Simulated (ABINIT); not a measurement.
Run report: PbS, band-structure run (part 2 of 2)

Continued. System: PbS (R3m, 2 atoms in the cell). Method: Kohn-Sham DFT of a periodic cell, r2SCAN, JTH PAW PBE v2.0, no spin polarisation (ABINIT 10.8.3); cutoff 707.5 eV, 8×8×8 k-mesh, fermi-dirac of 0.05 eV. The structure derives from a Materials Project entry.

Geometry of the input (Å; fractional positions):
```
2.1127  1.2197  3.4519
-2.1127  1.2197  3.4519
0.0000  -2.4395  3.4519
Pb 0.9806  0.9806  0.9806
S  0.4750  0.4750  0.4750
```

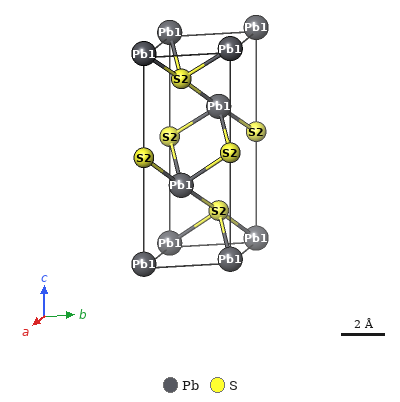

*The structure (ball-and-stick view of the cell 3 times as large as that of the calculation, set on its symmetry axes, seen slightly off an axis; atoms are numbered from 1 in the order of the input). An atom can appear more than once, as a periodic image.*

What the program printed, continued:
```
--- !EnergyTermsWithPAWCore
iteration_state     : {dtset: 1, }
comment             : 'Components of total free energy, including PAW core contributions'
Total energy        : -2.12819784774634E+04
Total energy DC     : -2.12819784605694E+04
Total energy (eV)   : -5.79112136428911E+05
Total energy DC (eV): -5.79112135969201E+05
...

 Cartesian components of stress tensor (hartree/bohr^3)
  sigma(1 1)=  3.00356885E-06  sigma(3 2)=  3.98986716E-14
  sigma(2 2)=  3.00356896E-06  sigma(3 1)=  0.00000000E+00
  sigma(3 3)=  2.28794553E-06  sigma(2 1)=  0.00000000E+00

-Cartesian components of stress tensor (GPa)         [Pressure= -8.1350E-02 GPa]
- sigma(1 1)=  8.83680463E-02  sigma(3 2)=  1.17385944E-09
- sigma(2 2)=  8.83680497E-02  sigma(3 1)=  0.00000000E+00
- sigma(3 3)=  6.73136816E-02  sigma(2 1)=  0.00000000E+00

================================================================================
== DATASET  2 ==================================================================

--- !DatasetInfo
iteration_state: {dtset: 2, }
dimensions: {natom: 2, nkpt: 14, mband: 20, nsppol: 1, nspinor: 1, nspden: 1, mpw: 2290, }
cutoff_energies: {ecut:  26.0, pawecutdg:  48.0, }
electrons: {nelect:   2.00000000E+01, charge:   0.00000000E+00, occopt:   3.00000000E+00, tsmear:   1.83746611E-03, }
meta: {optdriver: 0, ionmov: 0, optcell: 0, iscf: -2, paral_kgb: 0, }
...

 mkfilename : getden/=0, take file _DEN from output of DATASET   1.

 mkfilename : getkden/=0, take file _KDEN from output of DATASET   1.

 Real(R)+Recip(G) space primitive vectors, cartesian coordinates (Bohr,Bohr^-1):
 R(1)=  3.9923520  2.3049855  6.5231763  G(1)=  0.1252395  0.0723070  0.0510999
 R(2)= -3.9923520  2.3049855  6.5231763  G(2)= -0.1252395  0.0723070  0.0510999
 R(3)=  0.0000000 -4.6099710  6.5231763  G(3)=  0.0000000 -0.1446141  0.0510999
 Unit cell volume ucvol=  3.6016988E+02 bohr^3
 Angles (23,13,12)=  5.99750259E+01  5.99750259E+01  5.99750259E+01 degrees

 Coarse grid specifications (used for wave-functions):

 getcut: wavevector=  0.0000  0.0000  0.0000  ngfft=  40  40  40
         ecut(hartree)=     26.000   => boxcut(ratio)=   2.18165

 Fine grid specifications (used for densities):

 getcut: wavevector=  0.0000  0.0000  0.0000  ngfft=  50  50  50
         ecut(hartree)=     48.000   => boxcut(ratio)=   2.00784
--------------------------------------------------------------------------------

================================================================================
 Non-SCF case, kpt    1 (  0.00000  0.00000  0.00000), residuals and eigenvalues=
  5.77E-12  2.73E-12  9.08E-12  6.70E-12  5.81E-12  5.78E-12  7.93E-12  7.46E-12
  1.28E-12  9.83E-12  4.64E-12  5.36E-12  1.46E-12  6.52E-12  3.56E-12  3.65E-12
  6.36E-12  9.92E-12  5.47E-12  1.78E-12
 -4.3136E-01 -4.3134E-01 -4.3134E-01 -4.3062E-01 -4.3062E-01 -3.0533E-01
 -1.6420E-02  1.2809E-01  1.2809E-01  1.2826E-01  4.1023E-01  4.1122E-01
  4.1122E-01  4.7452E-01  4.7452E-01  4.7526E-01  5.4485E-01  5.6271E-01
  5.6271E-01  5.6340E-01
 Non-SCF case, kpt    2 (  0.07143  0.00000  0.00000), residuals and eigenvalues=
  7.83E-12  9.01E-12  1.79E-12  3.25E-12  2.81E-12  3.41E-12  1.67E-12  9.10E-12
  1.19E-12  9.08E-13  3.91E-12  9.43E-12  7.24E-12  9.02E-12  2.65E-12  6.51E-12
  1.94E-12  3.83E-12  1.41E-12  5.09E-12
 -4.3134E-01 -4.3131E-01 -4.3129E-01 -4.3064E-01 -4.3064E-01 -3.0374E-01
 -2.2449E-02  1.2860E-01  1.2872E-01  1.3286E-01  3.9203E-01  4.0030E-01
  4.0046E-01  4.7270E-01  4.7940E-01  4.8042E-01  5.6250E-01  5.7585E-01
  5.7590E-01  5.7987E-01
 Non-SCF case, kpt    3 (  0.14286  0.00000  0.00000), residuals and eigenvalues=
  1.67E-12  6.62E-12  3.79E-12  5.01E-12  7.67E-12  5.63E-12  2.12E-12  4.13E-12
  3.95E-12  3.50E-12  7.70E-12  3.50E-12  4.73E-12  2.10E-12  9.97E-12  1.02E-12
  2.96E-12  7.10E-12  9.91E-12  3.91E-12
 -4.3132E-01 -4.3123E-01 -4.3122E-01 -4.3067E-01 -4.3066E-01 -2.9906E-01
 -3.8095E-02  1.3012E-01  1.3025E-01  1.4467E-01  3.5741E-01  3.7669E-01
  3.7675E-01  4.7038E-01  4.9129E-01  4.9157E-01  5.9910E-01  6.0889E-01
  6.0890E-01  6.2314E-01
 Non-SCF case, kpt    4 (  0.21429  0.00000  0.00000), residuals and eigenvalues=
  5.74E-12  2.08E-12  4.78E-12  4.02E-12  5.43E-12  1.78E-12  7.11E-12  1.08E-12
  8.57E-12  1.23E-12  6.31E-12  7.95E-12  6.61E-12  2.79E-12  5.48E-12  5.99E-12
  5.90E-12  4.38E-12  4.45E-12  9.71E-12
 -4.3132E-01 -4.3128E-01 -4.3127E-01 -4.3052E-01 -4.3051E-01 -2.9168E-01
 -5.8809E-02  1.3254E-01  1.3267E-01  1.5942E-01  3.2233E-01  3.5078E-01
  3.5081E-01  4.7297E-01  5.0868E-01  5.0870E-01  6.4204E-01  6.5214E-01
  6.5218E-01  6.7636E-01
 Non-SCF case, kpt    5 (  0.28571  0.00000  0.00000), residuals and eigenvalues=
  8.71E-12  2.50E-12  1.78E-12  2.89E-12  9.38E-12  9.00E-12  8.05E-12  5.81E-12
  9.63E-12  7.73E-12  1.44E-12  6.89E-12  7.84E-12  4.30E-12  3.71E-12  6.18E-12
  2.08E-11  2.61E-08  1.79E-07  1.32E-07
 -4.3150E-01 -4.3147E-01 -4.3126E-01 -4.3024E-01 -4.3022E-01 -2.8236E-01
 -8.0732E-02  1.3561E-01  1.3574E-01  1.7436E-01  2.9120E-01  3.2723E-01
  3.2733E-01  4.8406E-01  5.3117E-01  5.3124E-01  6.7857E-01  6.9948E-01
  6.9960E-01  7.1998E-01
 Non-SCF case, kpt    6 (  0.35714  0.00000  0.00000), residuals and eigenvalues=
  5.21E-12  6.06E-12  4.97E-12  6.20E-12  2.09E-12  5.33E-12  1.11E-12  8.74E-12
  2.76E-12  3.76E-12  9.85E-12  6.05E-12  7.00E-12  1.37E-12  6.54E-12  5.46E-12
  4.88E-09  7.81E-06  1.01E-06  4.51E-06
 -4.3170E-01 -4.3167E-01 -4.3124E-01 -4.2995E-01 -4.2994E-01 -2.7250E-01
 -1.0061E-01  1.3880E-01  1.3893E-01  1.8845E-01  2.6518E-01  3.0853E-01
  3.0869E-01  5.0381E-01  5.5777E-01  5.5786E-01  6.6769E-01  7.3888E-01
  7.3913E-01  7.6957E-01
 Non-SCF case, kpt    7 (  0.42857  0.00000  0.00000), residuals and eigenvalues=
  4.86E-12  5.22E-12  2.15E-12  4.06E-12  9.89E-12  5.75E-12  9.37E-12  3.30E-12
  7.64E-12  9.70E-12  2.17E-12  4.20E-12  7.94E-12  8.02E-12  6.11E-12  2.85E-12
  7.04E-12  2.55E-08  1.44E-08  1.58E-05
 -4.3184E-01 -4.3181E-01 -4.3123E-01 -4.2976E-01 -4.2974E-01 -2.6446E-01
 -1.1503E-01  1.4132E-01  1.4144E-01  2.0130E-01  2.4492E-01  2.9641E-01
  2.9660E-01  5.2915E-01  5.8482E-01  5.8485E-01  6.3319E-01  7.1358E-01
  7.1402E-01  7.9567E-01
 Non-SCF case, kpt    8 (  0.50000  0.00000  0.00000), residuals and eigenvalues=
  5.53E-12  9.17E-12  2.21E-12  3.32E-12  5.73E-12  2.73E-12  8.35E-12  3.41E-12
  7.25E-12  3.95E-12  5.98E-12  7.73E-12  7.36E-12  4.30E-12  3.96E-12  6.19E-12
  5.27E-11  4.08E-10  1.08E-08  4.92E-06
 -4.3189E-01 -4.3186E-01 -4.3122E-01 -4.2968E-01 -4.2967E-01 -2.6126E-01
 -1.2043E-01  1.4228E-01  1.4241E-01  2.0870E-01  2.3499E-01  2.9219E-01
  2.9240E-01  5.4553E-01  5.9913E-01  5.9920E-01  6.1246E-01  6.9527E-01
  6.9578E-01  8.1387E-01
 Non-SCF case, kpt    9 (  0.50000  0.04165 -0.04165), residuals and eigenvalues=
  5.87E-12  4.94E-12  4.08E-12  8.37E-12  5.37E-12  2.78E-12  2.37E-12  7.39E-12
  7.73E-12  6.53E-12  1.27E-12  9.23E-12  8.42E-12  6.18E-12  6.96E-12  5.85E-12
  8.65E-12  9.58E-10  1.26E-09  2.54E-05
 -4.3203E-01 -4.3179E-01 -4.3117E-01 -4.2979E-01 -4.2969E-01 -2.6020E-01
 -1.1882E-01  1.3047E-01  1.3872E-01  1.9597E-01  2.4562E-01  2.9763E-01
  3.0946E-01  5.3827E-01  5.9157E-01  6.0652E-01  6.0875E-01  7.0052E-01
  7.1014E-01  8.0803E-01
 Non-SCF case, kpt   10 (  0.50000  0.08330 -0.08330), residuals and eigenvalues=
  2.00E-12  6.09E-12  3.71E-12  2.83E-12  5.63E-12  1.43E-12  8.35E-12  8.01E-12
  8.17E-12  3.74E-12  7.32E-12  5.44E-12  3.99E-12  5.92E-12  8.98E-12  6.70E-12
  9.57E-12  4.08E-09  2.03E-07  9.46E-05
 -4.3248E-01 -4.3157E-01 -4.3101E-01 -4.3007E-01 -4.2969E-01 -2.5725E-01
 -1.1413E-01  1.0678E-01  1.2412E-01  1.7912E-01  2.6379E-01  3.1615E-01
  3.4065E-01  5.2618E-01  5.6558E-01  6.1427E-01  6.2353E-01  7.1606E-01
  7.3104E-01  7.9627E-01
 Non-SCF case, kpt   11 (  0.50000  0.12495 -0.12495), residuals and eigenvalues=
  2.03E-12  8.54E-12  6.09E-12  5.94E-12  2.42E-12  5.06E-12  2.74E-12  2.26E-12
  3.14E-12  5.12E-12  9.05E-12  7.94E-12  2.07E-12  5.69E-12  3.21E-12  6.90E-12
  5.83E-12  1.01E-08  2.59E-07  6.86E-06
 -4.3317E-01 -4.3132E-01 -4.3078E-01 -4.3036E-01 -4.2967E-01 -2.5310E-01
 -1.0689E-01  8.2881E-02  9.9248E-02  1.7218E-01  2.7811E-01  3.4470E-01
  3.6824E-01  5.1903E-01  5.4059E-01  6.2746E-01  6.4176E-01  7.2975E-01
  7.4017E-01  7.8538E-01
 Non-SCF case, kpt   12 (  0.50000  0.16660 -0.16660), residuals and eigenvalues=
  7.01E-12  8.40E-12  2.08E-12  8.12E-12  5.10E-12  3.74E-12  3.04E-12  7.95E-12
  9.96E-12  2.93E-12  5.72E-12  3.88E-12  8.13E-12  3.18E-12  9.12E-12  5.10E-12
  5.97E-12  2.31E-09  4.05E-06  1.03E-05
 -4.3390E-01 -4.3110E-01 -4.3064E-01 -4.3054E-01 -4.2956E-01 -2.4881E-01
 -9.8261E-02  6.3452E-02  7.3741E-02  1.7052E-01  2.8945E-01  3.7215E-01
  3.8519E-01  5.1907E-01  5.2537E-01  6.4482E-01  6.6396E-01  7.0806E-01
  7.6080E-01  7.8386E-01
 Non-SCF case, kpt   13 (  0.50000  0.20825 -0.20825), residuals and eigenvalues=
  8.31E-12  4.41E-12  6.82E-12  5.91E-12  4.07E-12  5.09E-12  4.80E-12  1.26E-12
  9.92E-12  8.98E-12  1.18E-12  9.98E-12  4.40E-12  1.37E-12  1.55E-12  5.24E-12
  2.46E-11  3.65E-11  1.35E-05  6.26E-05
 -4.3445E-01 -4.3090E-01 -4.3074E-01 -4.3056E-01 -4.2939E-01 -2.4557E-01
 -9.0591E-02  5.0910E-02  5.4776E-02  1.7044E-01  2.9785E-01  3.8870E-01
  3.9218E-01  5.2208E-01  5.2391E-01  6.6355E-01  6.8204E-01  6.8828E-01
  7.6336E-01  7.8188E-01
 Non-SCF case, kpt   14 (  0.50000  0.24991 -0.24991), residuals and eigenvalues=
  2.22E-12  7.26E-12  9.30E-12  5.17E-12  4.42E-12  5.95E-12  4.03E-12  5.20E-12
  6.47E-12  1.54E-12  7.85E-12  6.94E-12  7.51E-12  8.83E-12  4.90E-12  6.06E-12
  3.92E-12  2.38E-10  1.75E-06  5.18E-06
 -4.3465E-01 -4.3079E-01 -4.3079E-01 -4.3061E-01 -4.2932E-01 -2.4437E-01
 -8.7311E-02  4.7052E-02  4.7096E-02  1.7056E-01  3.0109E-01  3.9349E-01
  3.9352E-01  5.2526E-01  5.2533E-01  6.7023E-01  6.7431E-01  6.9908E-01
  7.6540E-01  7.6552E-01

Result for kinetic energy density :

--------------------------------------------------------------------------------
 Total kinetic energy density [Ha/Bohr^3]
)     Maximum=    4.8766E-01  at reduced coord.    0.4600    0.4800    0.4800
)     Minimum=    1.2678E-03  at reduced coord.    0.2400    0.2200    0.2200
   Integrated=    9.3666E+00
--------------------------------------------------------------------------------

--- !ResultsGS
iteration_state: {dtset: 2, }
comment   : Summary of ground state results
lattice_vectors:
- [  3.9923520,   2.3049855,   6.5231763, ]
- [ -3.9923520,   2.3049855,   6.5231763, ]
- [  0.0000000,  -4.6099710,   6.5231763, ]
lattice_lengths: [   7.98772,    7.98772,    7.98772, ]
lattice_angles: [ 59.975,  59.975,  59.975, ] # degrees, (23, 13, 12)
lattice_volume:   3.6016988E+02
convergence: {deltae:  0.000E+00, res2:  0.000E+00, residm:  9.980E-12, diffor:  0.000E+00, }
etotal    :  -1.68192044E+01
entropy   :   0.00000000E+00
fermie    :   2.21844571E-01
cartesian_stress_tensor: null
pressure_GPa: null
xred      :
- [  9.8057E-01,   9.8057E-01,   9.8057E-01, Pb]
- [  4.7504E-01,   4.7504E-01,   4.7504E-01,  S]
cartesian_forces: null
force_length_stats: {min: null, max: null, mean: null, }
...

 Integrated electronic density in atomic spheres:
 ------------------------------------------------
 Atom  Sphere_radius  Integrated_density
    1        2.40264         11.30748722
    2        1.90380          3.51745309

================================================================================

 ----iterations are completed or convergence reached----

 Mean square residual over all n,k,spin=   53.852E-13; max=  99.797E-13
 reduced coordinates (array xred) for    2 atoms
       0.980565780000      0.980565780000      0.980565780000
       0.475035550000      0.475035550000      0.475035550000

 cartesian coordinates (angstrom) at end:
    1      0.00000000000000    -0.00000000009806    10.15449285582283
    2      0.00000000000000    -0.00000000004750     4.91934880568325
 length scales=  1.889726125908  1.889726125908  1.889726125908 bohr
              =  1.000000000000  1.000000000000  1.000000000000 angstroms
 Eigenvalues (   eV  ) for nkpt=  14  k points:
 kpt#   1, nband= 20, wtk=  1.00000, kpt=  0.0000  0.0000  0.0000 (reduced coord)
 -11.73785  -11.73740  -11.73740  -11.71768  -11.71768   -8.30844   -0.44682    3.48546
   3.48546    3.49002   11.16299   11.18982   11.18982   12.91241   12.91241   12.93241
  14.82625   15.31217   15.31217   15.33097
 kpt#   2, nband= 20, wtk=  1.00000, kpt=  0.0714  0.0000  0.0000 (reduced coord)
 -11.73729  -11.73644  -11.73612  -11.71844  -11.71842   -8.26506   -0.61087    3.49943
   3.50277    3.61520   10.66781   10.89274   10.89701   12.86281   13.04515   13.07288
  15.30634   15.66954   15.67112   15.77912
 kpt#   3, nband= 20, wtk=  1.00000, kpt=  0.1429  0.0000  0.0000 (reduced coord)
 -11.73670  -11.73440  -11.73405  -11.71912  -11.71899   -8.13792   -1.03663    3.54073
   3.54417    3.93658    9.72574   10.25036   10.25192   12.79970   13.36872   13.37642
  16.30235   16.56883   16.56906   16.95641
 kpt#   4, nband= 20, wtk=  1.00000, kpt=  0.2143  0.0000  0.0000 (reduced coord)
 -11.73674  -11.73584  -11.73536  -11.71504  -11.71476   -7.93712   -1.60027    3.60663
   3.61018    4.33803    8.77115    9.54520    9.54599   12.87012   13.84185   13.84239
  17.47092   17.74573   17.74668   18.40472
 kpt#   5, nband= 20, wtk=  1.00000, kpt=  0.2857  0.0000  0.0000 (reduced coord)
 -11.74158  -11.74096  -11.73520  -11.70735  -11.70698   -7.68339   -2.19683    3.69012
   3.69371    4.74461    7.92407    8.90449    8.90721   13.17197   14.45383   14.45577
  18.46471   19.03374   19.03700   19.59168
 kpt#   6, nband= 20, wtk=  1.00000, kpt=  0.3571  0.0000  0.0000 (reduced coord)
 -11.74703  -11.74634  -11.73458  -11.69967  -11.69924   -7.41505   -2.73786    3.77703
   3.78058    5.12790    7.21598    8.39555    8.39981   13.70933   15.17776   15.18007
  18.16877   20.10589   20.11281   20.94110
 kpt#   7, nband= 20, wtk=  1.00000, kpt=  0.4286  0.0000  0.0000 (reduced coord)
 -11.75100  -11.75024  -11.73429  -11.69425  -11.69379   -7.19641   -3.13025    3.84540
   3.84883    5.47765    6.66450    8.06572    8.07100   14.39884   15.91370   15.91463
  17.22995   19.41739   19.42953   21.65123
 kpt#   8, nband= 20, wtk=  1.00000, kpt=  0.5000  0.0000  0.0000 (reduced coord)
 -11.75235  -11.75157  -11.73417  -11.69225  -11.69178   -7.10919   -3.27699    3.87176
   3.87514    5.67896    6.39446    7.95094    7.95657   14.84461   16.30312   16.30493
  16.66576   18.91925   18.93317   22.14661
 kpt#   9, nband= 20, wtk=  1.00000, kpt=  0.5000  0.0417 -0.0417 (reduced coord)
 -11.75620  -11.74952  -11.73281  -11.69516  -11.69234   -7.08027   -3.23321    3.55035
   3.77470    5.33274    6.68378    8.09881    8.42075   14.64709   16.09743   16.50417
  16.56487   19.06200   19.32376   21.98758
 kpt#  10, nband= 20, wtk=  1.00000, kpt=  0.5000  0.0833 -0.0833 (reduced coord)
 -11.76847  -11.74351  -11.72850  -11.70270  -11.69250   -7.00004   -3.10574    2.90573
   3.37738    4.87404    7.17802    8.60278    9.26969   14.31817   15.39028   16.71512
  16.96702   19.48511   19.89272   21.66761
 kpt#  11, nband= 20, wtk=  1.00000, kpt=  0.5000  0.1250 -0.1250 (reduced coord)
 -11.78711  -11.73678  -11.72214  -11.71062  -11.69183   -6.88730   -2.90858    2.25530
   2.70068    4.68514    7.56767    9.37976   10.02040   14.12341   14.71013   17.07399
  17.46313   19.85744   20.14106   21.37126
 kpt#  12, nband= 20, wtk=  1.00000, kpt=  0.5000  0.1666 -0.1666 (reduced coord)
 -11.80692  -11.73070  -11.71837  -11.71568  -11.68882   -6.77048   -2.67383    1.72663
   2.00660    4.64022    7.87633   10.12681   10.48142   14.12453   14.29614   17.54641
  18.06717   19.26717   20.70230   21.33002
 kpt#  13, nband= 20, wtk=  1.00000, kpt=  0.5000  0.2083 -0.2083 (reduced coord)
 -11.82190  -11.72545  -11.72115  -11.71610  -11.68440   -6.68220   -2.46512    1.38533
   1.49053    4.63783    8.10483   10.57717   10.67170   14.20643   14.25642   18.05623
  18.55919   18.72893   20.77195   21.27612
 kpt#  14, nband= 20, wtk=  1.00000, kpt=  0.5000  0.2499 -0.2499 (reduced coord)
 -11.82740  -11.72249  -11.72245  -11.71748  -11.68231   -6.64977   -2.37586    1.28036
   1.28156    4.64130    8.19317   10.70750   10.70835   14.29309   14.29498   18.23780
  18.34896   19.02291   20.82764   20.83090

== END DATASET(S) ==============================================================
================================================================================

 -outvars: echo values of variables after computation  --------
            acell      1.8897261259E+00  1.8897261259E+00  1.8897261259E+00 Bohr
           etotal1    -1.6819204367E+01
            fcart1    -9.4834748100E-20 -3.8159629800E-20 -2.7237704445E-04
                       9.4834748100E-20  3.8159629800E-20  2.7237704445E-04
            rprim      2.1126617058E+00  1.2197458045E+00  3.4519162518E+00
                      -2.1126617058E+00  1.2197458045E+00  3.4519162518E+00
                       0.0000000000E+00 -2.4394916091E+00  3.4519162518E+00
           strten1     3.0035688451E-06  3.0035689596E-06  2.2879455331E-06
                       3.9898671554E-14  0.0000000000E+00  0.0000000000E+00
           xangst      2.9748051561E-17 -9.8056571565E-11  1.0154492856E+01
                       1.5290939704E-17 -4.7503561691E-11  4.9193488057E+00
             xred      9.8056578000E-01  9.8056578000E-01  9.8056578000E-01
                       4.7503555000E-01  4.7503555000E-01  4.7503555000E-01
 Calculation completed.
```

Timing: the r2SCAN band structure behind this (2 atoms in its input) took 6.5 min on one thread of Arm Neoverse V1. Launch command: `abinit run.abi > log 2>&1`. The host was shared with other jobs.
